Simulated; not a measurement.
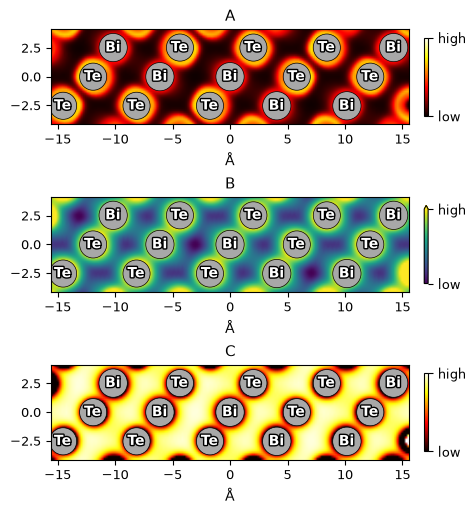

Bi2Te3: 3 fields on the (110) plane of the conventional cell, with unlabelled colour scales. Grey discs cover the atomic cores.

Space group R-3m.

Theory: Kohn-Sham DFT of a periodic cell, PBE, built-in PAW.

**The panels show electron localisation function, electrostatic potential energy of an electron and valence pseudo-density in some order. Assign them.**

Panel A: electron localisation function. Panel B: valence pseudo-density. Panel C: electrostatic potential energy of an electron (low next to the atoms, rising into the space between them). From the grid: Bi–Te (3.07 Å): ρ is about 0.29 e/Å³ halfway; the ELF peaks at about 0.65 in the valence shell of Te, 1.3 Å from its nucleus, and drops to about 0.35 between the two atoms. Bi–Te (3.25 Å): ρ is about 0.21 e/Å³ halfway; the ELF peaks at about 0.65 in the valence shell of Te, 1.3 Å from its nucleus, and drops to about 0.30 between the two atoms.

The PBE band structure behind this (5 atoms in its input) took 32 s of wall time on 2 threads of Arm Neoverse V1, with a peak memory of 0.88 GiB. The host was shared, so the time is rough. The program was a development build.
